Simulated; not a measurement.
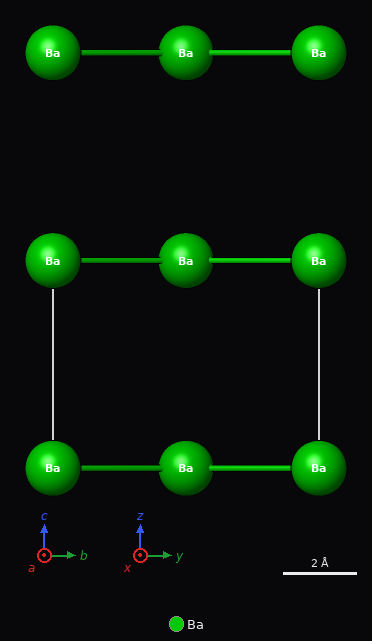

Crystalline Ba (Cmmm): the cell is strained equally along x and y and separately along z, with the atoms kept at their fractional coordinates. x, y and z are the Cartesian axes of the input. The picture shows the reference cell. The picture is a ball-and-stick view of the conventional cell (2 times the calculation's cell), repeated 2 × 1 × 2 with one cell outlined, seen along the a axis. Lengths and directions refer to the drawn axes.

Computed with an electronic-structure code, DFT PBEsol, scalar-relativistic, plane waves, PAW. Set-up: plane-wave cutoff 420 eV; k-point mesh 14 × 14 × 8; occupations gaussian; smearing width 0.15 eV; no spin polarisation. Energies (free energies at the smearing named) are counted from the cell as listed in its source, which wasn't relaxed.

```
CELL_PARAMETERS angstrom
1.95500 -3.65000 0.00000
1.95500 3.65000 0.00000
0.00000 0.00000 5.70000
ATOMIC_POSITIONS crystal
Ba 0.00000 0.00000 0.00000
```

> What energies does the calculation give on a grid with rows −0.080, −0.040, 0.000, 0.040, 0.080 and columns −0.080, −0.040, 0.000, 0.040, 0.080 (strain along x and y; strain along z)?

Rows: strain along x and y; columns: strain along z; values in meV/atom.

|  | −0.080 | −0.040 | 0.000 | 0.040 | 0.080 |
| --- | --- | --- | --- | --- | --- |
| −0.080 | 62 | 123 | 179 | 228 | 270 |
| −0.040 | −41 | 16 | 68 | 115 | 156 |
| 0.000 | −102 | −48 | 0 | 43 | 81 |
| 0.040 | −127 | −77 | −31 | 9 | 46 |
| 0.080 | −122 | −74 | −31 | 8 | 43 |

In pairs of (strain along x and y; strain along z): the lowest computed point lies at (0.040, −0.080) (−127 meV/atom), the highest at (−0.080, 0.080) (270 meV/atom). It lies on the edge of the grid, so the true minimum may be outside the range scanned. The pressure runs from −1.0 GPa at (0.080, −0.080) to 1.5 GPa at (−0.080, 0.080).

As a map, interpolated between the computed points (dots):

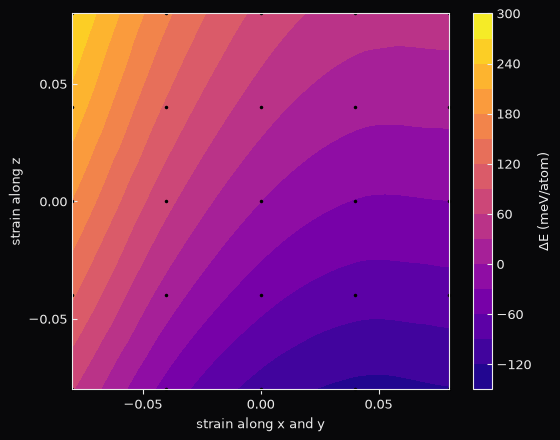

Timing: 25 of the runs behind this (PBEsol single point) took 12 to 20 s of wall time each (median 16 s), on one thread of Arm Neoverse V1. Launch command: `dft run input.yaml --threads 1 --pin off --max-ram 2560MiB --backend cpu --events-out ev --progress --plain --runs-dir out`. The hosts were shared with other jobs. The program was a development build.
